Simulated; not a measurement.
Band-structure calculation of CaBr$_{2}$

- system: CaBr$_{2}$ (Pnnm, 6 atoms in the cell)
- method: DFT, r2SCAN, plane waves, PAW, no spin polarisation

The structure derives from an entry of the Crystallography Open Database. The geometry comes from this level: r2SCAN (a point of a series of strains). Figures and captions count atoms from 1; the log counts them from 0 in places.

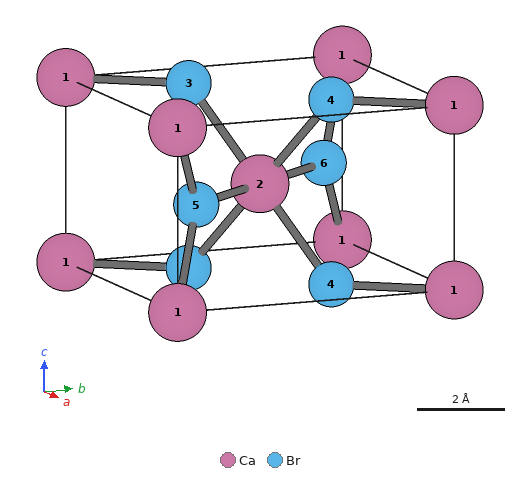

Figure 1. The structure (ball-and-stick view of the cell of the calculation, seen slightly off an axis; atoms are numbered from 1 in the order of the input). Near neighbours in the crystal (not all of them lie inside the picture): Ca has 6 Br at 2.90 to 2.91 Å; Br has 3 Ca at 2.90 to 2.91 Å.

Summary:

| quantity | value |
| --- | --- |
| outcome | converged |
| space group (tolerance 0.01 Å) | Pnnm (58) |
| electrons treated | 48 |
| free energy | −14828.6132 eV |
| Fermi energy | 1.658 eV |
| gap on the k-point mesh | 5.17 eV |
| pressure | −0.03 GPa |
| largest force (length of the vector) | 0.005 eV/Å |
| hardware | 4 threads of Arm Neoverse V1, 24 GiB of memory available, shared host |
| wall time | 9.2 s (CPU time 35 s) |
| peak memory | 0.91 GiB |

The input:
```yaml
crystal:
  lattice:
    - [6.594912271, 0.0, 0.0]
    - [0.0, 6.9296695757, 0.0]
    - [0.0, 0.0, 4.3391252241]
  atoms:
    - { symbol: Ca, position: [0.0, 0.0, 0.0] }
    - { symbol: Ca, position: [0.5, 0.5, 0.5] }
    - { symbol: Br, position: [0.2642385917, 0.337174951, 0.0] }
    - { symbol: Br, position: [0.7357614083, 0.662825049, 0.0] }
    - { symbol: Br, position: [0.7642385917, 0.162825049, 0.5] }
    - { symbol: Br, position: [0.2357614083, 0.837174951, 0.5] }
kpoints:
  mp_grid: { grid: [4, 4, 6] }
  band_path:
    path:
      - [0.0, 0.0, 0.0]
      - [0.5, 0.0, 0.0]
      - [0.5, 0.5, 0.0]
      - [0.0, 0.5, 0.0]
      - [0.0, 0.0, 0.5]
      - [0.5, 0.0, 0.5]
      - [0.5, 0.5, 0.5]
      - [0.0, 0.5, 0.5]
      - [0.260417, 0.0, 0.0]
    npoints: 1
hamiltonian:
  xc: r2scan
scf:
  occupations: { method: fixed }
  n_extra_bands: 5
output:
  forces: true
  stress: true
  eigenvalues: true
```

Launch command:
```bash
dft run input.yaml --threads 4 --pin off --max-ram 4608MiB --backend cpu --events-out ev --progress --plain --runs-dir out
```

What the program printed:
```
scf.n_extra_bands = 5 over 24 filled bands (N_el = 48.0): the run solves 29 bands
Engine: dft, aarch64-unknown-linux-gnu
Pseudopotentials: kind: paw
Pseudopotential: Ca, paw, valence charge 10, recommended cutoff 500 eV (meta_gga), Ca.paw
Pseudopotential: Br, paw, valence charge 7, recommended cutoff 500 eV (meta_gga), Br.paw
Functional definition: r2SCAN
  parameter k0 = 0.174
  parameter k1 = 0.065
  parameter a1 = 4.9479
  exchange = r2scan_x(k0 = k0, k1 = k1, a1 = a1)
  correlation = r2scan_c
Crystal: 6 atoms, lattice volume = 198.300 Å³
Basis set: ecut = 500 eV, 5015 PW (Γ), exchange–correlation on 200×216×128 points (64 copies of the dense FFT grid, shifted against one another)
Bands: 29, of which v1, the nominal top of the filled ones, is band 24 counted from 1 (23 counted from 0)
Symmetry: 8 space group operations
Space group: Pnnm (ITA 58), of the structure as read, at distance tolerance 5.8e-5 Å
k-points: 36 of 96
Non-local potential: Ca, projectors of the file, l = 0: 3, l = 1: 2, l = 2: 2
Non-local potential: Br, projectors of the file, l = 0: 2, l = 1: 2, l = 2: 2
PAW form: soft (Blöchl's): semilocal exchange-correlation on the pseudo side does not see the compensation charge
PAW frozen core: Ca, regenerated for the run's functional (the file was generated under x = pbe(κ = 0.804, μ = 0.2195149727645171), c = pbe(β = 0.06672455060314922))
PAW frozen core: Br, regenerated for the run's functional (the file was generated under x = pbe(κ = 0.804, μ = 0.2195149727645171), c = pbe(β = 0.06672455060314922))
PAW one-centre angular grid: Ca, 302 points (default); XC on 160 Gauss nodes
PAW one-centre angular grid: Br, 302 points (default); XC on 160 Gauss nodes
Initial density: superposition of atomic densities (neutral atoms: chi_scale 0, normalization atom), corrected by the library's trained network
Initial wavefunctions: pseudopotential atomic-orbital guess
Functional: x = r2scan, c = r2scan; τ floored in thin density (d = 2e-4 eV/Å³)
SCF iter   1: F=—  HF=-14828.551633 eV  |F-HF|=—  |Δ(HF+E_count)|=         —  Δρ=3.64e-3  dr2=4.05e-2  dr2_τ=1.66e-2  ethr=1.77e-3  ⟨swp⟩=7.1  Hψ=4365  notcnv=0  defer=96
preconditioner: auto → Resta (q_TF=auto, 2.154 Å⁻¹)  ε∞=3.0  [insulator: Δε(μ)=5.349 eV  Ē_g=10.574 eV  n_scr=38 (ndim 8)  ℏωp=14.9 eV  f_vac=0.043  ε∞_Penn≈3.0]
SCF iter   2: F=—  HF=-14828.614840 eV  |F-HF|=—  |Δ(HF+E_count)|=   6.32e-2  Δρ=1.60e-3  dr2=8.24e-3  dr2_τ=3.23e-4  ethr=8.44e-5  ⟨swp⟩=3.6  Hψ=2348  notcnv=0  defer=107
SCF iter   3: F=—  HF=-14828.613184 eV  |F-HF|=—  |Δ(HF+E_count)|=   1.66e-3  Δρ=3.68e-4  dr2=4.06e-4  dr2_τ=3.16e-5  ethr=1.72e-5  ⟨swp⟩=3.9  Hψ=1995  notcnv=0  defer=108
SCF iter   4: F=—  HF=-14828.613219 eV  |F-HF|=—  |Δ(HF+E_count)|=   3.52e-5  Δρ=8.50e-5  dr2=2.03e-5  dr2_τ=3.95e-6  ethr=8.45e-7  ⟨swp⟩=2.0  Hψ=1513  notcnv=0  defer=108
SCF iter   5: F=—  HF=-14828.613222 eV  |F-HF|=—  |Δ(HF+E_count)|=   2.09e-6  Δρ=2.29e-5  dr2=1.70e-6  dr2_τ=7.17e-8  ethr=4.22e-8  ⟨swp⟩=2.7  Hψ=1839  notcnv=0  defer=106
SCF iter   6: F=-14828.613223 eV  HF=-14828.613223 eV  |F-HF|=5.74e-8  |Δ(HF+E_count)|=   1.19e-6  Δρ=5.45e-6  dr2=5.78e-8  dr2_τ=6.40e-9  ethr=2.08e-10  ⟨swp⟩=15.9  Hψ=8539  notcnv=0
SCF 1 converged in 6 iterations: F = -14828.613223 eV  dr2 = 5.78e-8
  greatest PAW one-centre occupation: 0.995 electrons in one spin orbital (limit 2), on the Ca atom at site 1 (counted from 0), in its partial waves of l = 0
NSCF: frozen V_eff on 9 k-points
SCF converged after 6 iterations
Free energy (F): -14828.613223 eV
Harris-Foulkes:  -14828.613223 eV  (|F-HF|=5.74e-8)
Internal energy: -14828.613223 eV  (E = F + TS)
E sigma→0 (E₀):  -14828.613223 eV
Fermi energy:    1.657977 eV
--- Per-component energies (eV) ---
  E_band       = -465.912321
  E_kinetic    = 1092.700101
  E_local      = -2758.065257  (includes V_loc(G=0)·N_el)
  E_nonlocal   = 405.718440
  E_hartree    = 880.688475
  E_xc         = -1279.497951
  E_vxc        = -849.773273  (∫ρ·V_xc dr)
  E_paw        = -10807.886971  (= ΣΔE_a)
  E_vpaw       = -164.620426  (= ΣTr[D̂ρ^β])
  E_aug_tail   = -0.000008  (compensation charges beyond the density's cutoff)
  E_vtau       = 46.748218  (kinetic-family band-sum trace: ∫τ·v_τ [+ j·A + Jᵃ·Aᵃ] dr)
  E_ewald      = -2361.195946
  E_core_change = -1.074105  (= ΣΔE_core)
  E_smearing   = -0.000000  (= −TS)
  E_closure    = 0.000000  (closes the sum)
  Σ components = -14828.613223   (vs F -14828.613223, Δ=0.00e0)
--- Forces (eV/Å), atoms counted from 1 ---
  atom   1  Ca     0.00000000    -0.00000000     0.00000000
  atom   2  Ca     0.00000000     0.00000000     0.00000000
  atom   3  Br     0.00357221     0.00303929     0.00000000
  atom   4  Br    -0.00357221    -0.00303929     0.00000000
  atom   5  Br     0.00357221    -0.00303929     0.00000000
  atom   6  Br    -0.00357221     0.00303929     0.00000000
  max |Σ_I F_I| component: 8.67e-19 eV/Å
--- Stress (GPa, compression-positive) ---
       -0.034812       0.000000       0.000000
        0.000000      -0.012753       0.000000
        0.000000       0.000000      -0.035302
  P = ⅓ Tr σ = -0.0276 GPa (-0.276 kbar)
--- Band table (eV; the first three rows and the last of 36) ---
  k-point 0: bands = ["-38.9691", "-38.9686", "-19.1224", "-19.1197", "-19.0958", "-19.0936", "-19.0821", "-19.0788", "-11.9272", "-11.5583", "-11.4903", "-11.4763", "-1.1152", "-0.1133", "-0.0305", "0.0768", "0.5358", "0.5437", "0.5958", "0.6358", "1.3250", "1.6290", "1.6416", "1.6474", "6.8320", "7.1224", "7.3540", "7.7520", "7.8542"]
  k-point 1: bands = ["-38.9687", "-38.9683", "-19.1179", "-19.1148", "-19.0957", "-19.0952", "-19.0930", "-19.0926", "-11.8670", "-11.5445", "-11.4964", "-11.4842", "-0.9827", "-0.0090", "0.0028", "0.0426", "0.3062", "0.4103", "0.6159", "0.6851", "0.9085", "1.5116", "1.5428", "1.5556", "7.1886", "7.5071", "7.6602", "7.7501", "7.8243"]
  k-point 2: bands = ["-38.9679", "-38.9676", "-19.1227", "-19.1213", "-19.1089", "-19.1056", "-19.0935", "-19.0905", "-11.7260", "-11.5362", "-11.5081", "-11.5010", "-0.6559", "-0.0927", "-0.0228", "0.0371", "0.1918", "0.2921", "0.3649", "0.6166", "0.6377", "1.2716", "1.2977", "1.3057", "7.6288", "7.7538", "7.7796", "7.9230", "8.1285"]
  k-point 35: bands = ["-38.9674", "-38.9674", "-19.1356", "-19.1356", "-19.1033", "-19.1033", "-19.0906", "-19.0906", "-11.5523", "-11.5523", "-11.5513", "-11.5513", "-0.7662", "-0.7662", "-0.3122", "-0.3122", "0.4660", "0.4660", "0.5905", "0.5905", "1.3435", "1.3435", "1.3465", "1.3465", "7.6749", "7.6749", "7.6848", "7.6848", "8.4417"]
```

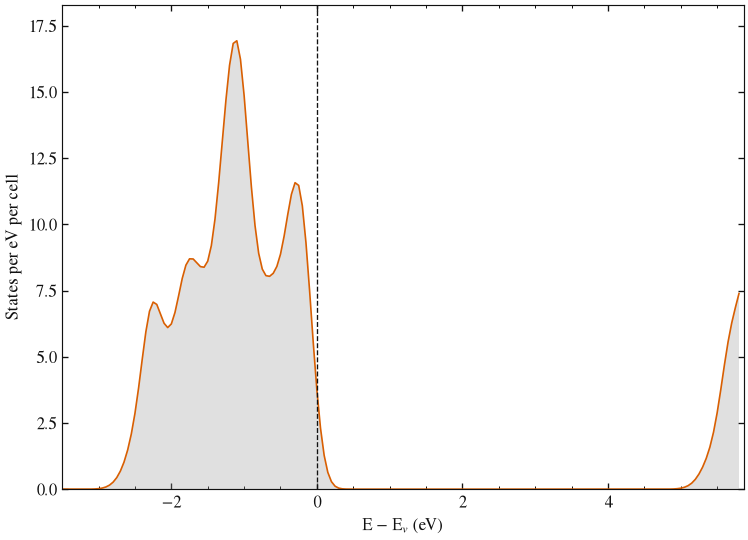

Figure 2. Density of states (the curve is built from the levels of the k mesh with Gaussians 0.3 eV wide, which also blur the band edges), with energies from the valence-band top. There is a gap of 5.17 eV on the k-point mesh. Small ripples come from the finite k-point mesh.
